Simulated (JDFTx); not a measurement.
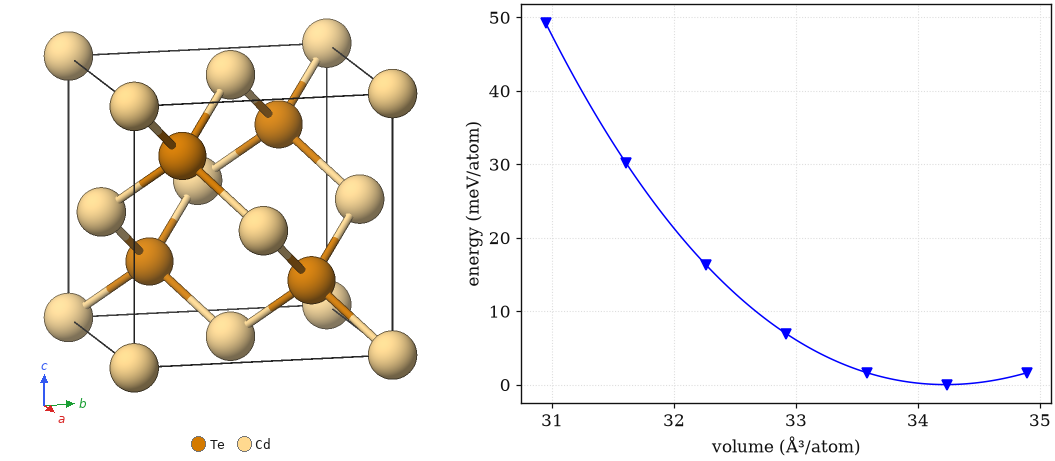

The figure shows the energy against volume for CdTe, space group F-43m (No. 216). The conventional cell is drawn beside the plot.

Cell as given: a = 4.533 Å, b = 4.533 Å, c = 4.533 Å, α = 60.00°, β = 60.00°, γ = 60.00°; 2 atoms.

Calculation (JDFTx 1.7.0 (patched build)): plane-wave DFT, no spin polarisation; energies at scaled volumes of the given cell, shape and fractions fixed, counted from the fit's minimum, third-order Birch-Murnaghan fit. Level: PBEsol.

- k mesh: 7×7×7
- occupations: Fermi–Dirac
- smearing width: 0.05 eV
- potentials: PseudoDojo SR PBEsol 0.4.1 standard
- wave cutoff: 1388 eV
- density cutoff: 11100 eV

This calculation gives: equilibrium volume 34.23 Å³/atom and bulk modulus 41.3 GPa.

Now Cd is replaced by Be on all its sites, which gives BeTe in the same structure. The second calculation uses wave cutoff 1197.301 eV. What happens?

The equilibrium volume falls from 34.23 to 22.06 Å³/atom (−36 %) and the bulk modulus rises from 41.3 to 60.5 GPa (+46 %).

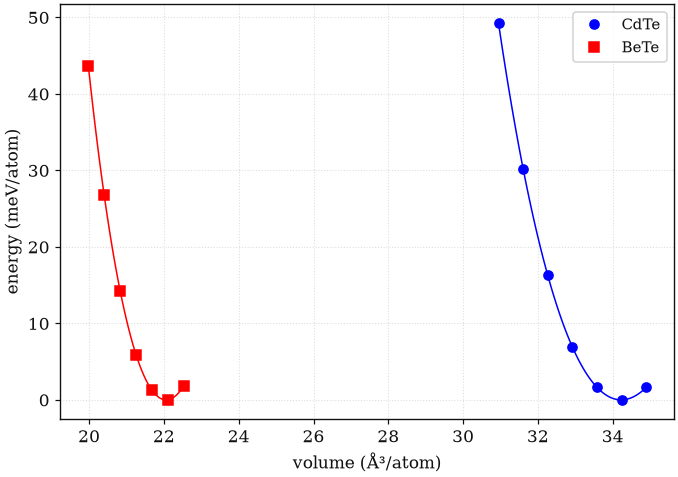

The two results together.

V0 and the bulk modulus come from third-order Birch–Murnaghan fits.
